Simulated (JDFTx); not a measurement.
# GaN: 7 runs along one coordinate

System: GaN (4 atoms in the cell).
Method: Kohn-Sham DFT of a periodic cell, PBE, PseudoDojo-SR-PBE-0.5-standard, no spin polarisation (JDFTx 1.7.0 (patched build)).

The 7 runs differ only in the geometry, by an even scaling of the cell at fixed fractional positions. The structure derives from an entry of the Crystallography Open Database.

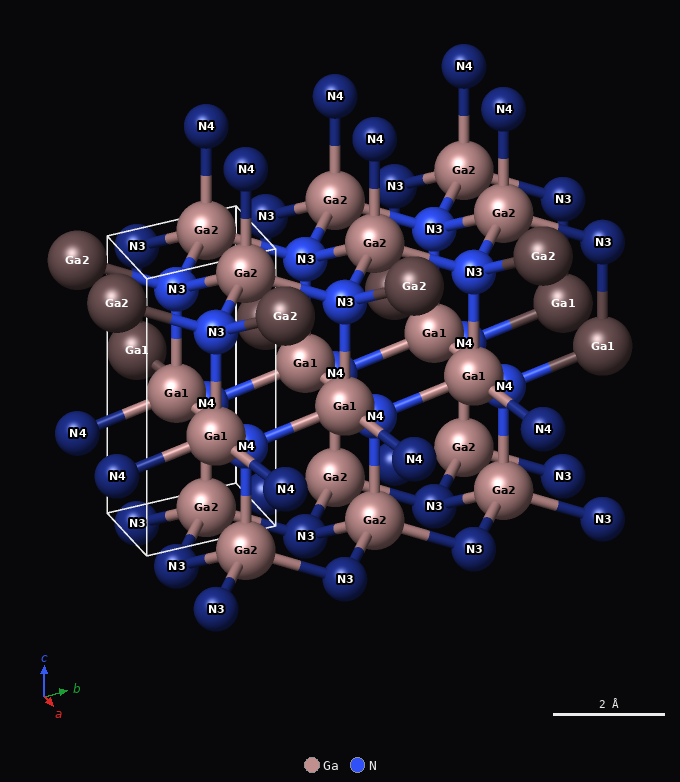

Figure 1. The structure of run 4 (ball-and-stick view of the cell of the calculation, repeated 2 × 3 × 1, seen slightly off an axis; neighbours outside the cell are drawn fainter; atoms are numbered from 1 in the order of the input).

### Input of run 4
```
lattice \
    6.0093290763    -3.0046645382     0.0000000000 \
    0.0000000000     5.2042316397     0.0000000000 \
    0.0000000000     0.0000000000     9.7623251598
coords-type Lattice
ion Ga     0.6666666667     0.3333333333     0.5000000000 1
ion Ga     0.3333333333     0.6666666667     0.0000000000 1
ion N      0.6666666667     0.3333333333     0.8750000000 1
ion N      0.3333333333     0.6666666667     0.3750000000 1

ion-species pseudo/Ga.upf
ion-species pseudo/N.upf
elec-cutoff 42 336
elec-ex-corr gga-PBE
kpoint-folding 10 10 5
elec-smearing Fermi 0.0018374661
elec-n-bands 25
electronic-SCF nIterations 100 energyDiffThreshold 1e-09
electronic-minimize nIterations 30 energyDiffThreshold 1e-7
forces-output-coords Cartesian

dump-name run.$VAR
dump End Ecomponents EigStats BandEigs Kpoints Forces Stress
```

Command:
```bash
jdftx -c 1 -i GaN.in -o GaN.out
```

Run 3 differs from it as follows:
```diff
-    6.0093290763    -3.0046645382     0.0000000000 \
-    0.0000000000     5.2042316397     0.0000000000 \
-    0.0000000000     0.0000000000     9.7623251598
+    5.9689967934    -2.9844983967     0.0000000000 \
+    0.0000000000     5.1693028582     0.0000000000 \
+    0.0000000000     0.0000000000     9.6968042249
```

### Results, with one run withheld

```csv
run,volume per atom (Å³),"free energy per atom, from the lowest run given (meV)",pressure (GPa),gap on the mesh (eV)
1,10.632,70.98,21.89,2.43
2,10.858,43.87,16.57,2.29
3,11.084,?,?,?
4,11.310,10.33,7.47,2.01
5,11.537,2.55,3.58,1.87
6,11.763,0.00,0.07,1.74
7,11.989,2.15,−3.08,1.61
```

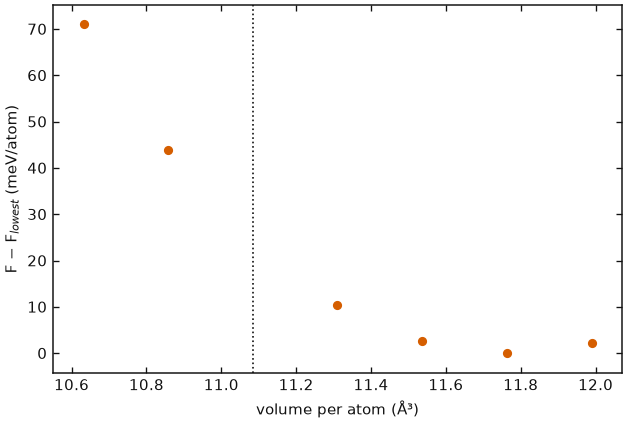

Figure 2. Free energy per atom of the runs given; the dotted line marks run 3.

What should run 3 give?

A cubic polynomial in V^(−2/3) (the Birch–Murnaghan form), fitted to the 6 runs given, misses them by at most 0.01 meV per atom. With x = V^(−2/3) − 0.19822 Å⁻², it reads F = 9.3686 + 3801.9 x + 3.8769e+05 x² + 4.012e+05 x³ (meV per atom). At run 3 it gives 23.89 meV per atom, and the run itself gives 23.88. The slope of the fit gives a pressure −dF/dV of 11.80 GPa there, and the run prints 11.78 GPa. The fit has its minimum at 11.769 Å³ per atom, where V d²F/dV² gives 173 GPa. Cell shape and fractional positions are held, so this is the stiffness under even scaling; the relaxed bulk modulus wasn't computed. The gap on the mesh goes, without turning, from 2.43 eV in run 1 to 1.61 eV in run 7; run 3 has 2.15 eV. These are gaps of this functional on this mesh, which can miss the band edges; they aren't the measured gap.

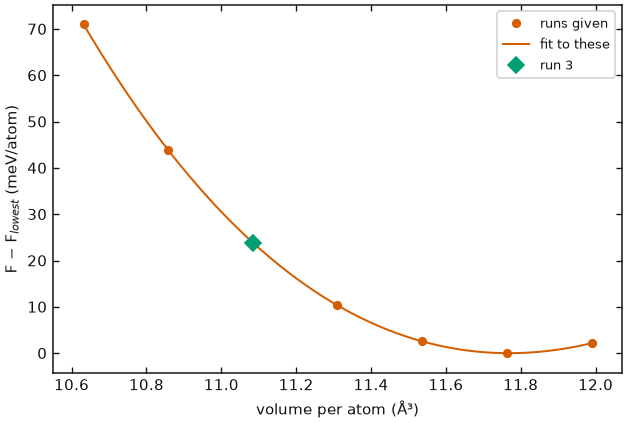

Figure 3. The fit and the withheld run.

### Some lines of the output (run 3)
```
[...]
unit cell volume = 299.2
     Etot =     -154.2593827622554556
        F =     -154.2593827622557967
	HOMO-LUMO gap: +0.078828
	Optical gap  : +0.078828 at state 0 ( [ +0.000000 +0.000000 +0.000000 ] spin 0 )
```

Run times: 7 timed runs behind this (PBE equation of state; inputs of 4 atoms) took 2.8 to 3.2 min of wall time each (median 3 min), on one thread of Arm Neoverse V1. The hosts were shared, so the times are rough.
